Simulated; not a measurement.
Here is a crystal structure:

```
CELL_PARAMETERS angstrom
2.44526 0.00000 0.00000
0.00000 6.94296 0.00000
0.00000 0.00000 4.29094
ATOMIC_POSITIONS crystal
B 0.00000 0.00000 0.01390
N 0.50000 0.00000 0.15280
B 0.00000 0.50000 0.51390
N 0.50000 0.50000 0.65280
B 0.50000 0.00000 0.51390
N 0.00000 0.00000 0.65280
B 0.50000 0.50000 0.01390
N 0.00000 0.50000 0.15280
```

Q: Characterise the structure given above.

A: It has the composition BN. It takes space group Fmm2 (No. 42) on a face-centred orthorhombic lattice. In the cell are 4 B, 4 N, which makes 4 formula units. B bonds to three N in a distorted trigonal planar arrangement at 1.36 to 1.55 Å. N sits among three B in a distorted trigonal planar arrangement at 1.36 to 1.55 Å. The contacts within bonding distance build BN layers parallel to (010).

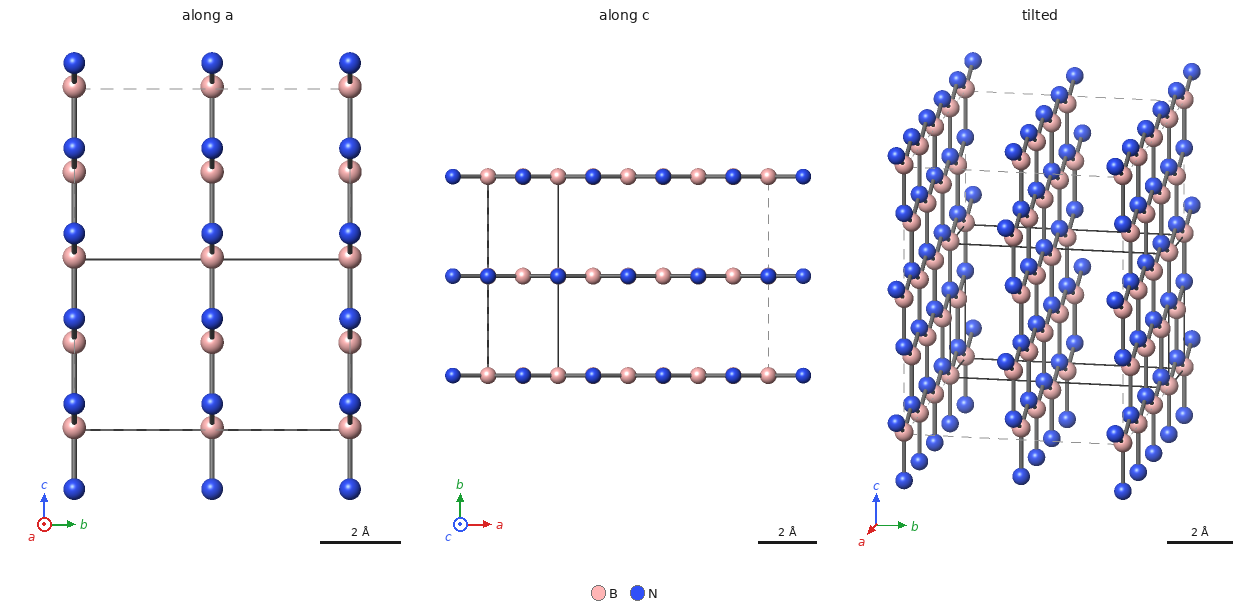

A ball-and-stick rendering, viewed along the a axis, along the c axis and slightly off an axis. A block of 4×1×2 cells is shown, with one conventional unit cell in solid outline. Some atoms of the next cells are drawn as well. Colours: boron pink, nitrogen blue.

The cell started as a structure listed in the Materials Project. The cell was then strained or its atoms displaced on purpose. It went into a calculation with the program.

At this level of theory the cell isn't at rest (compressed, at 22 GPa and forces up to 4.8 eV/Å), so its distances can differ from those at equilibrium, the more so the softer the solid.

Time and hardware: the PBE single point behind this (2 atoms in its input) took 3.2 s (wall time) on one thread (processor not recorded). Launch command: `dft run input.yaml --threads 1 --pin off --max-ram 1331MiB --backend cpu --events-out ev --progress --plain --runs-dir out`. The program was a development build.
